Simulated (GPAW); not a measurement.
The compound is TlBiSe₂ (space group R-3m, No. 166), taken as a cell listed in the Materials Project, as set up for an electronic-structure calculation.

```yaml
crystal:
  lattice:
    - [4.28233, 0.00000, 0.00000]
    - [-2.14116, 3.70861, 0.00000]
    - [0.00000, 0.00000, 22.75494]
  atoms:
    - { symbol: Bi, position: [0.00000, 0.00000, 0.00000] }
    - { symbol: Tl, position: [0.66667, 0.33333, 0.83333] }
    - { symbol: Se, position: [0.33333, 0.66667, 0.92786] }
    - { symbol: Se, position: [0.00000, 0.00000, 0.73880] }
    - { symbol: Bi, position: [0.66667, 0.33333, 0.33333] }
    - { symbol: Tl, position: [0.33333, 0.66667, 0.16667] }
    - { symbol: Se, position: [0.00000, 0.00000, 0.26120] }
    - { symbol: Se, position: [0.66667, 0.33333, 0.07214] }
    - { symbol: Bi, position: [0.33333, 0.66667, 0.66667] }
    - { symbol: Tl, position: [0.00000, 0.00000, 0.50000] }
    - { symbol: Se, position: [0.66667, 0.33333, 0.59453] }
    - { symbol: Se, position: [0.33333, 0.66667, 0.40547] }
```

Bonds are taken as Bi–Se below 3.3 Å; Tl is left out of the net, as the electropositive filling of the structure; no other contact counts. The graph is simplified in the usual way: terminal and isolated atoms are pruned, two-connected atoms become edges.

What net does this leave?

The result is a binodal (3,6)-connected, two-periodic (layers) net: Se is a 3-connected node; Bi is a 6-connected node, in the ratio 2:1. It is the kgd net, known from the layers of CdI2 (1T type). The layers lie parallel to (001).

| node | links | point symbol | coordination sequence |
| --- | --- | --- | --- |
| Se | 3 | 4³ | 3 12 9 24 |
| Bi | 6 | 4⁶·6⁶·8³ | 6 6 18 12 |

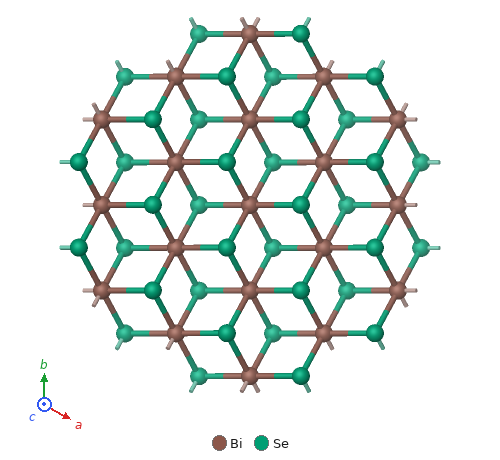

Nodes are coloured by element. One layer is drawn. Edges to nodes outside the piece are drawn as stubs.

Time and hardware: the PBE single point behind this (4 atoms in its input) took 6 min (wall time) on one thread of Arm Neoverse V1. The host was shared, so the time is rough.
